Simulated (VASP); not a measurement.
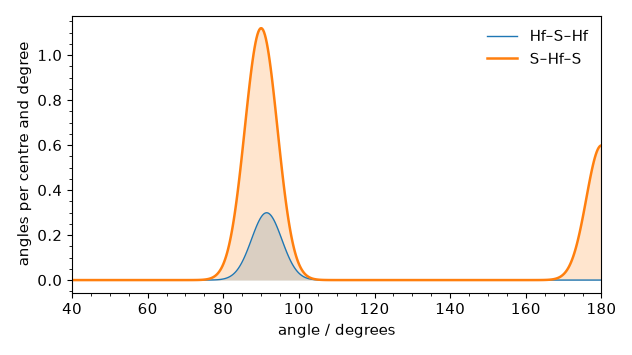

Bond-angle distributions computed from the structure of HfS2; each angle is a Gaussian of σ = 4.0°. Bonds counted: Hf–S up to 3.25 Å. Structure used: a cell listed in the Materials Project, as set up for an electronic-structure calculation.

Where do the angles cluster?

Hf–S–Hf: 91° (3 per centre)
S–Hf–S: 89–91° (12 per centre); 180° (3 per centre)

What coordination geometry do the angles point to, counting the bonds named above alone?

Hf has 6 S neighbours in an octahedral arrangement.

The structure has space group P-3m1 (No. 164); other forms of this composition would give other results.

Run time: the PBE single point behind this (3 atoms in its input) needed 27 s on one MPI rank of Intel Xeon Platinum 8559C (Emerald Rapids). The command was `mpirun -np 1 vasp_std > vasp.out`. The host was shared with other jobs.
